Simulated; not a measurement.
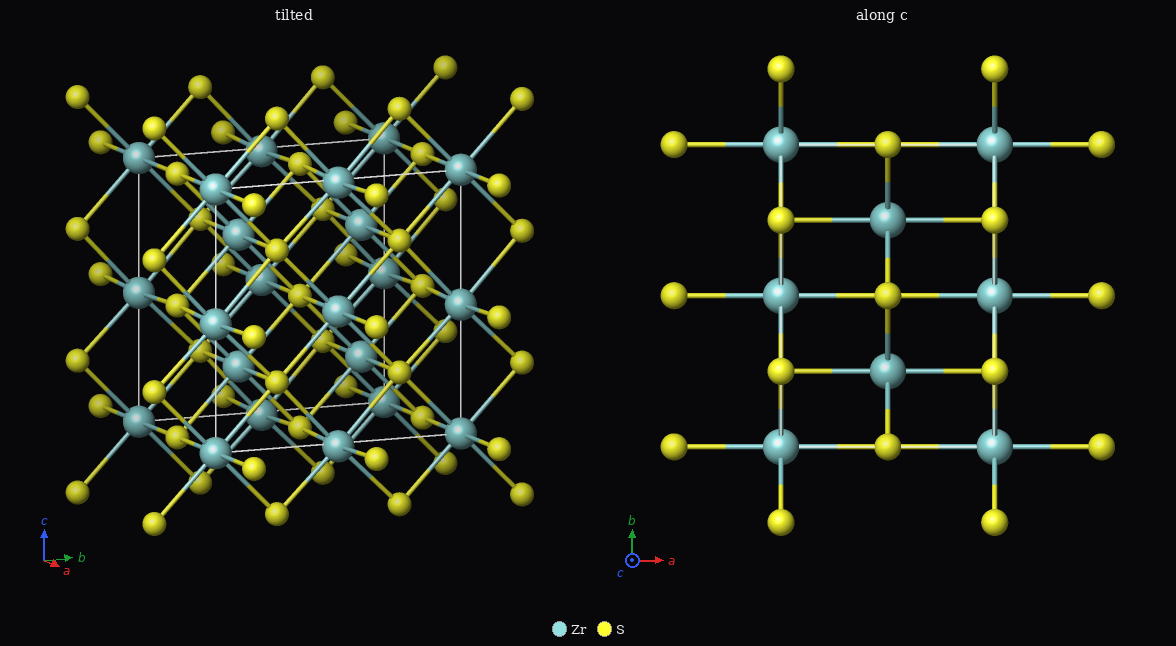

Ball-and-stick representation of a periodic structure, projected slightly off an axis and along the c axis. The conventional unit cell is drawn as a box. A few atoms beyond the faces are included. Cell: a = 5.166 Å, b = 7.306 Å, c = 7.306 Å, α = 90.00°, β = 90.00°, γ = 90.00°.

Description:

- It has the composition ZrS.
- The atoms follow space group Amm2 (No. 38); the Bravais lattice is base-centred orthorhombic.
- Atoms per cell: 16 (8 Zr, 8 S).
- Zr is linked to six S in an octahedral arrangement at about 2.5 to 2.6 Å. S is linked to six Zr in an octahedral arrangement at about 2.5 to 2.6 Å. Some metal-metal contacts may not be counted.
- The bonds build a three-dimensional framework.

Provenance: a structure as deposited in the Crystallography Open Database. The cell was then strained or its atoms displaced on purpose. It went into a calculation with the program.

Timing: the PBEsol single point behind this (8 atoms in its input) took 68 s of wall time on one thread of Intel Xeon 6975P-C (Granite Rapids), with a peak memory of 1.4 GiB. The host was shared, so the time is rough. The program was a development build.
